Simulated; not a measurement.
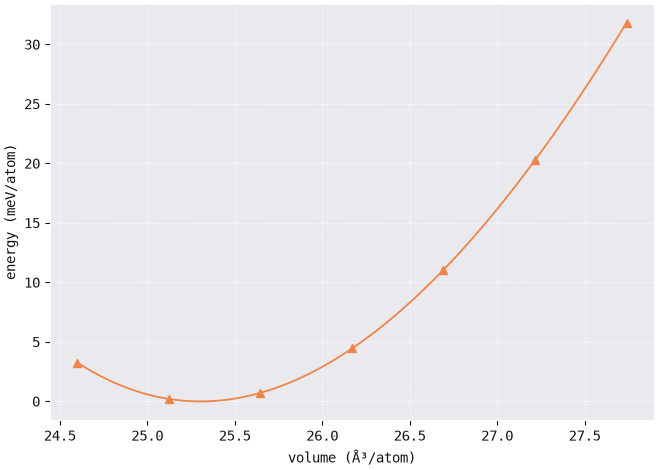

The figure shows the energy against volume.

How it was computed, with an electronic-structure code: plane-wave DFT, no spin polarisation; energies at scaled volumes of the given cell, shape and fractions fixed, counted from the fit's minimum, third-order Birch-Murnaghan fit. Level: LDA.

For which of these solids was it computed?
A. MgSe, F-43m (No. 216)
B. PtS₂, P-3m1 (No. 164)
C. Cu, I4/mmm (No. 139)
D. Si, I4/mmm (No. 139)

Answer. A, MgSe: energy from 0.21 meV/atom to 31.81 meV/atom, V0 25.3 Å³/atom, B0 50.9 GPa. The others give: PtS₂, energy from 0.09 meV/atom to 67.00 meV/atom, V0 18.69 Å³/atom, B0 147 GPa; Si, energy from 0.00 meV/atom to 15.81 meV/atom, V0 13.94 Å³/atom, B0 96.6 GPa; Cu, energy from 0.25 meV/atom to 63.35 meV/atom, V0 10.93 Å³/atom, B0 186 GPa.

For Cu, limits of the calculation: the atomic fractions, and in a volume scan the shape, are frozen while scaling, which makes layered, chain and framework solids too stiff.

For PtS₂, limits of the calculation: spin-orbit coupling left out, heavy elements; the atomic fractions, and in a volume scan the shape, are frozen while scaling, which makes layered, chain and framework solids too stiff.

For Si, limits of the calculation: the atomic fractions, and in a volume scan the shape, are frozen while scaling, which makes layered, chain and framework solids too stiff.

Run times: 4 timed runs behind this (LDA equation of state) took 11 to 32 s of wall time each, on 2 threads of various AMD EPYC and Intel Xeon processors. The hosts were shared, so the times are rough. The program was a development build.
